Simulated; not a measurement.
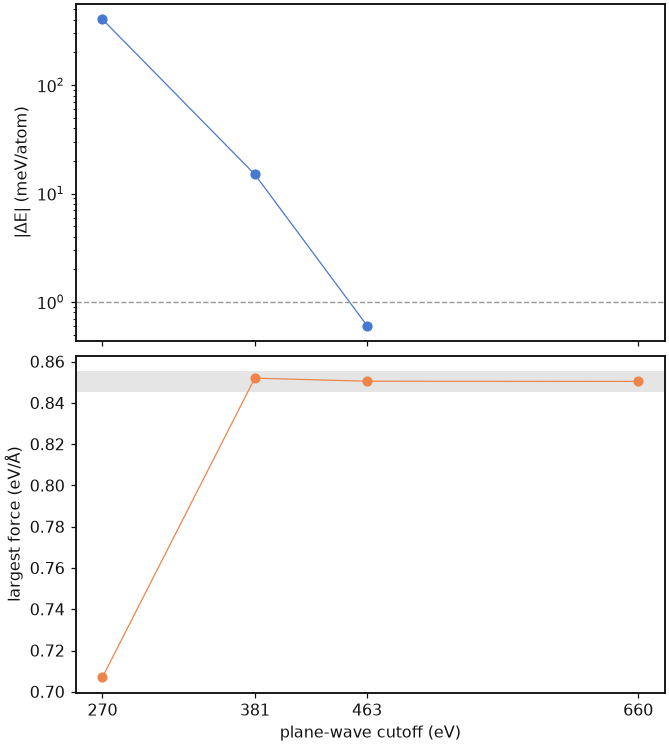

Convergence test: the plane-wave cutoff (density cutoff scaled with it) is varied and all else is held.
System: WN2 (R-3m, 3 atoms in the cell).
Method: DFT PBE, scalar-relativistic, plane waves, PAW; 6×6×6 k-mesh, Gaussian smearing of 0.1 eV.
ΔE is the free energy less its value at the largest setting, 660 eV.
Dashed lines or grey bands mark the tolerance: 1 meV/atom and 0.005 eV/Å.
The atoms sit off their equilibrium sites.

Q: From which setting is the free energy converged to 1 meV/atom?

A: The free energy is within 1 meV/atom of the largest setting's value from 462.594 eV on. It is off by 400 meV/atom at 270 eV and 15 meV/atom at 380.959 eV (always above it). The smaller bases give higher energies, which fall towards the limit as the basis grows.

Q: How does the largest force behave (tolerance 0.005 eV/Å)?

A: The largest force is within 0.005 eV/Å of the largest setting's value from 380.959 eV on. It is 0.707 eV/Å at 270 eV and 0.850 eV/Å at 660 eV.

Cost: 4 timed runs behind this (PBE single point; inputs of 3 atoms) took 2.1 to 4.5 s of wall time each, on one thread (processor not recorded). Launch command: `dft run input.yaml --threads 1 --pin off --max-ram 1331MiB --backend cpu --events-out ev --progress --plain --runs-dir out`. The program was a development build.
